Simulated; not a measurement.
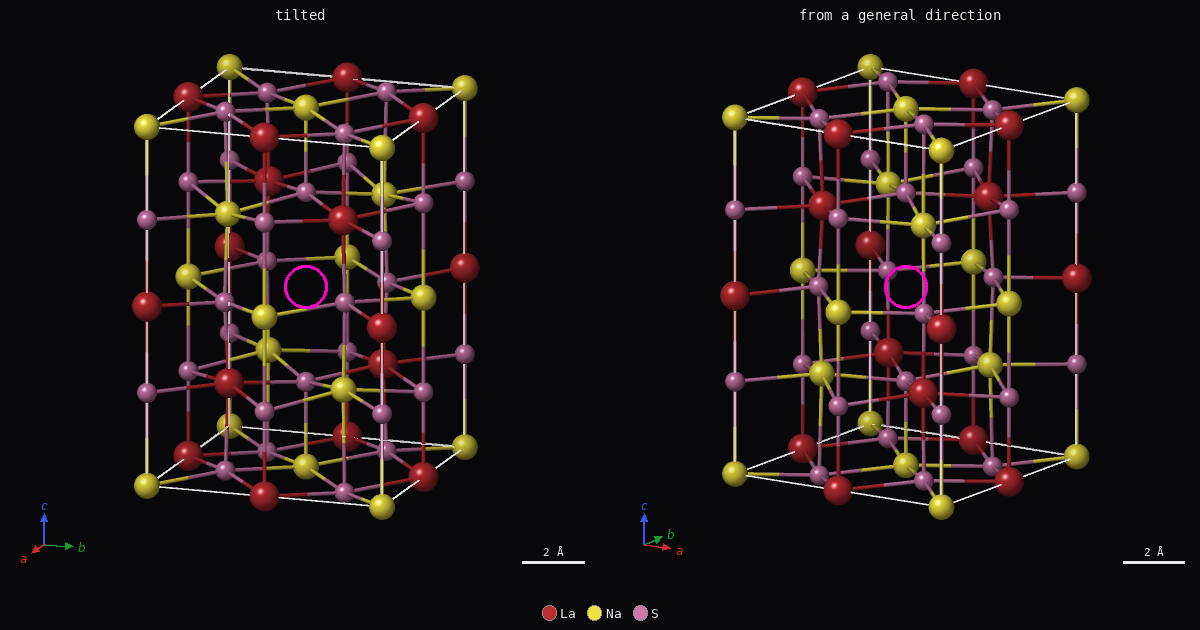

Structure drawing (ball-and-stick), viewed slightly off an axis and from a general direction. Thin lines show the supercell, with boundary atoms drawn in all their periodic places. The host is NaLaS$_{2}$, in a cell of 32 sites, and the cell carries a charge of -3. A ring marks the defect's site.

Question: How does this supercell depart from the perfect host?

Answer: A lanthanum vacancy. Around the empty site lie six S at about 2.9 to 3.2 Å.

The atoms were relaxed in the host's cell with DFT PBEsol, scalar-relativistic, plane waves, PAW.

Run time: the PBEsol relaxation behind this (31 atoms in its input) took 2.8 min (wall time) on 8 threads of Arm Neoverse V1, with a peak memory of 4.1 GiB. The machine was shared, and the program was a development build.
